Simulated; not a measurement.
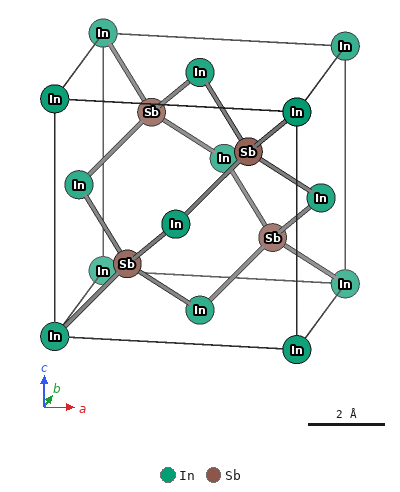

**Figure 1.** The input geometry (ball-and-stick view of the cell 4 times as large as that of the calculation, set on its symmetry axes, seen slightly off an axis). Near neighbours in the crystal (not all of them lie inside the picture): In has 4 Sb at 2.85 Å; Sb has 4 In at 2.85 Å.

InSb: phonon calculation

System: InSb (2 atoms in the cell).
Method: DFT PBEsol, scalar-relativistic, plane waves, PAW, no spin polarisation.

The structure derives from an entry of the Crystallography Open Database. It belongs to a series of runs on one base structure; here: zone-centre phonons at -1 GPa.

**Input file**
```yaml
crystal:
  lattice:
    - [0.0, 3.2875027639, 3.2875027639]
    - [3.2875027639, 0.0, 3.2875027639]
    - [3.2875027639, 3.2875027639, 0.0]
  atoms:
    - { symbol: In, position: [0.0, 0.0, 0.0] }
    - { symbol: Sb, position: [0.75, 0.75, 0.75] }
basis:
  ecutwfc: 420
kpoints:
  mp_grid: { grid: [12, 12, 12] }
hamiltonian:
  xc: pbesol
scf:
  occupations: { method: fermi_dirac, width: 0.15 }
output:
  eigenvalues: true
phonons:
  method: dfpt
  eigenvectors: true
```

Launch command:
```bash
dft run input.yaml --threads 1 --pin off --max-ram 3072MiB --backend cpu --events-out ev --progress --plain --runs-dir out
```

**Log**
```
zone centre: on kpoints.mp_grid the ground state, and the responses unless they are solved on pairs of k-points, stand on 163 of the mesh's 1728 k-points, reduced under 8 symmetry operations, with k and −k counted as one. Each operation leaves every solved displacement unchanged or reverses it
Engine: dft, aarch64-unknown-linux-gnu
Pseudopotentials: kind: paw
Pseudopotential: In, paw, valence charge 13, recommended cutoff 420 eV (normal), In.paw
Pseudopotential: Sb, paw, valence charge 15, recommended cutoff 420 eV (normal), Sb.paw
Functional definition: PBEsol
  exchange = pbesol_x
  correlation = pbesol_c
Crystal: 2 atoms, lattice volume = 71.061 Å³
Basis set: ecut = 420 eV, 1411 PW (Γ), exchange–correlation on 64×64×64 points (8 copies of the dense FFT grid, shifted against one another)
Bands: 18, of which v1, the nominal top of the filled ones, is band 14 counted from 1 (13 counted from 0)
Symmetry: 24 space group operations
k-points: 163 of 1728 (irreducible under 8 space group operations, time reversal used)
Non-local potential: In, projectors of the file, l = 0: 2, l = 1: 2, l = 2: 2, l = 3: 2
Non-local potential: Sb, projectors of the file, l = 0: 2, l = 1: 2, l = 2: 2, l = 3: 2
PAW form: soft (Blöchl's): semilocal exchange-correlation on the pseudo side does not see the compensation charge
PAW frozen core: In, regenerated for the run's functional, and the local potential with it (the file was generated under x = pbe(κ = 0.804, μ = 0.2195149727645171), c = pbe(β = 0.06672455060314922))
PAW frozen core: Sb, regenerated for the run's functional, and the local potential with it (the file was generated under x = pbe(κ = 0.804, μ = 0.2195149727645171), c = pbe(β = 0.06672455060314922))
PAW one-centre angular grid: In, 590 points (default); XC on 64 Gauss nodes
PAW one-centre angular grid: Sb, 590 points (default); XC on 64 Gauss nodes
Initial density: superposition of atomic densities (neutral atoms: chi_scale 0, normalization atom), corrected by the library's trained network
Initial wavefunctions: pseudopotential atomic-orbital guess
Functional: x = pbesol(κ = 0.804, μ = 0.12345679012345678), c = pbesol(β = 0.046)
SCF iter   1: F=—  HF=-11933.651970 eV  |F-HF|=—  |Δ(HF+E_count)|=         —  Δρ=3.53e-3  dr2=1.38e-2  ethr=1.77e-3  ⟨swp⟩=5.7  Hψ=14843  notcnv=0
preconditioner: auto → none  [insulator: Δε(μ)=0.375 eV  Ē_g=13.763 eV  σ=0.150 eV  W_gap=0.55  n_scr=14 (ndim 8)  ℏωp=18.7 eV  f_vac=0.121  D(μ)=0.09/eV (n_scr^D=0)  ε∞_Penn≈2.8]
SCF iter   2: F=—  HF=-11933.645997 eV  |F-HF|=—  |Δ(HF+E_count)|=   5.97e-3  Δρ=1.21e-3  dr2=8.98e-4  ethr=4.91e-5  ⟨swp⟩=2.9  Hψ=6356  notcnv=0
SCF iter   3: F=—  HF=-11933.646193 eV  |F-HF|=—  |Δ(HF+E_count)|=   1.96e-4  Δρ=4.40e-4  dr2=1.47e-4  ethr=3.21e-6  ⟨swp⟩=2.0  Hψ=4404  notcnv=0
SCF iter   4: F=—  HF=-11933.646245 eV  |F-HF|=—  |Δ(HF+E_count)|=   5.17e-5  Δρ=1.74e-4  dr2=1.60e-5  ethr=5.25e-7  ⟨swp⟩=2.1  Hψ=4400  notcnv=0
SCF iter   5: F=—  HF=-11933.646266 eV  |F-HF|=—  |Δ(HF+E_count)|=   2.16e-5  Δρ=1.66e-5  dr2=1.33e-7  ethr=5.70e-8  ⟨swp⟩=2.0  Hψ=3661  notcnv=0
SCF iter   6: F=—  HF=-11933.646266 eV  |F-HF|=—  |Δ(HF+E_count)|=   3.19e-7  Δρ=3.91e-6  dr2=7.63e-9  ethr=4.74e-10  ⟨swp⟩=2.0  Hψ=4483  notcnv=0
SCF iter   7: F=—  HF=-11933.646266 eV  |F-HF|=—  |Δ(HF+E_count)|=   6.49e-9  Δρ=7.15e-7  dr2=2.30e-10  ethr=2.73e-11  ⟨swp⟩=2.0  Hψ=4453  notcnv=0
SCF iter   8: F=-11933.646266 eV  HF=-11933.646266 eV  |F-HF|=0.00e0  |Δ(HF+E_count)|=  5.60e-10  Δρ=5.26e-8  dr2=1.50e-12  ethr=1.00e-12  ⟨swp⟩=4.9  Hψ=15855  notcnv=0
SCF 1 converged in 8 iterations: F = -11933.646266 eV  dr2 = 1.50e-12
  greatest PAW one-centre occupation: 0.996 electrons in one spin orbital (limit 2), on the Sb atom at site 1 (counted from 0), in its partial waves of l = 2
```

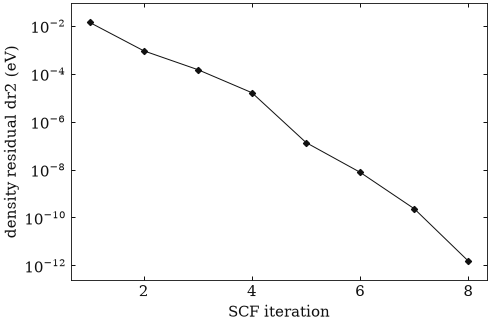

**Figure 2.** Convergence of the self-consistent field: density residual dr2 against the SCF iteration. The residual falls at every step.

```
DFPT response loops at Γ: preconditioner auto → Kerker (q_TF=auto, 2.336 Å⁻¹) (partly filled bands, converged f_vac=0.106); β = 1.00, the filter's whole step (`scf.mixing.beta` (0.50) is not read by the response loops under this deck's `scf.mixing.preconditioner`; to damp them name `kerker` or `kerker_dos`, under which they read `scf.mixing.beta`, and type it under 1.00, their step now; both keys bind the ground state too); Broyden in place of MSR1
SCF converged after 8 iterations
Free energy (F): -11933.646266 eV
Harris-Foulkes:  -11933.646266 eV  (|F-HF|=0.00e0)
Internal energy: -11933.638121 eV  (E = F + TS)
E sigma→0 (E₀):  -11933.642194 eV
Entropy (-TS):   -0.008145 eV (-4.072 meV/atom)
Fermi energy:    6.911345 eV
--- Per-component energies (eV) ---
  E_band       = -276.695533
  E_kinetic    = 450.293061
  E_local      = -3258.284464  (includes V_loc(G=0)·N_el)
  E_nonlocal   = 732.858083
  E_hartree    = 1396.357876
  E_xc         = -350.286684
  E_vxc        = -195.658442  (∫ρ·V_xc dr)
  E_paw        = -8584.568194  (= ΣΔE_a)
  E_vpaw       = -798.619574  (= ΣTr[D̂ρ^β])
  E_aug_tail   = 0.000024  (compensation charges beyond the density's cutoff)
  E_ewald      = -2320.575583
  E_core_change = 0.567760  (= ΣΔE_core)
  E_smearing   = -0.008145  (= −TS)
  E_closure    = -0.000000  (closes the sum)
  Σ components = -11933.646266   (vs F -11933.646266, Δ=0.00e0)
--- Band table (eV; the first three rows and the last of 163) ---
  k-point 0: bands = ["-21.7751", "-21.7751", "-21.7751", "-21.7607", "-21.7607", "-7.7637", "-7.7637", "-7.7637", "-7.6888", "-7.6888", "-3.7943", "6.1700", "6.6852", "6.6852", "6.6852", "9.6351", "9.6351", "9.6351"]
  k-point 1: bands = ["-21.7751", "-21.7751", "-21.7751", "-21.7607", "-21.7607", "-7.7666", "-7.7624", "-7.7624", "-7.6889", "-7.6889", "-3.7347", "5.3164", "6.5926", "6.5926", "7.2559", "9.7354", "9.7665", "9.7665"]
  k-point 2: bands = ["-21.7751", "-21.7749", "-21.7749", "-21.7606", "-21.7606", "-7.7743", "-7.7589", "-7.7589", "-7.6892", "-7.6892", "-3.5609", "4.1898", "6.3737", "6.3737", "7.5041", "10.0658", "10.0658", "10.2702"]
  k-point 162: bands = ["-21.7749", "-21.7748", "-21.7733", "-21.7606", "-21.7597", "-7.8238", "-7.7372", "-7.7275", "-7.6968", "-7.6878", "-1.9493", "1.0390", "3.9840", "4.1148", "10.0144", "10.6021", "10.7794", "11.5649"]
--- Phonons (Γ-DFPT): 2 representative perturbations + reference, on 163 of 1728 k-points (Σ response iterations 6) ---
  k mesh reduced under 8 symmetry operations, with k and −k counted as one. Each operation leaves every solved displacement unchanged or reverses it
  ASR residual: 1.783e-4 → 0.000e0 eV/Å²; symmetrization residual: 4.404e-5 eV/Å²
  ASR residual per site (eV/Å²): 1.78e-4 4.68e-5
  Γ frequencies (cm⁻¹): 0.00 0.00 0.00 166.51 166.51 166.51
  non-analytic LO–TO correction: not included (Born effective charges unavailable; polar crystals: no LO–TO splitting at Γ)
```

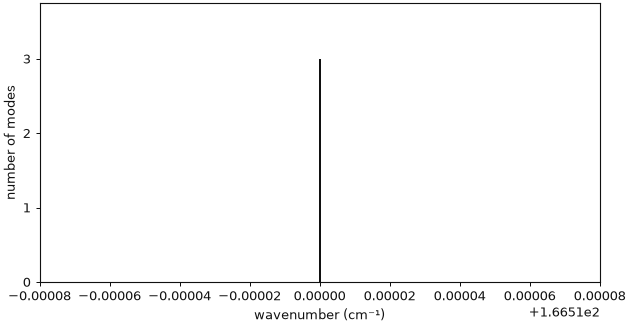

**Figure 3.** Optical phonons at the zone centre (no LO–TO term); neighbouring modes closer than 3 cm⁻¹ are counted in one stick. 3 modes from 167 to 167 cm⁻¹, none imaginary.

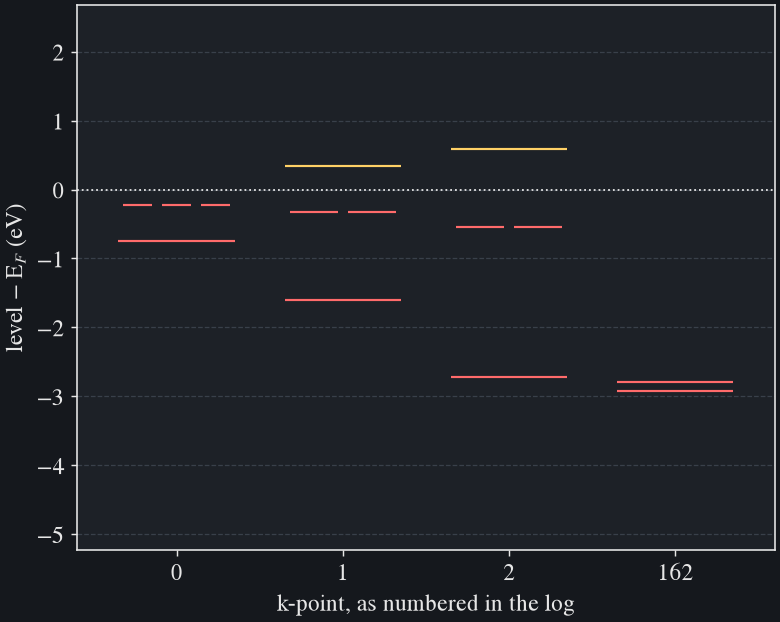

**Figure 4.** Kohn–Sham levels near the Fermi level (dotted) at the few k-points that the log prints; levels within 0.02 eV of each other stand side by side. The system is metallic on the full mesh.

**Key numbers**

```csv
quantity,value
outcome,converged
space group (tolerance 0.01 Å),F-43m (216)
electrons treated,28
free energy,−11933.6463 eV
Fermi energy,6.911 eV
gap on the k-point mesh,none (metallic)
hardware,"1 thread of Arm Neoverse V2, 128 GiB of memory available, shared host"
wall time,78 s
peak memory,0.91 GiB
```

Results are sensitive to the k-point mesh.
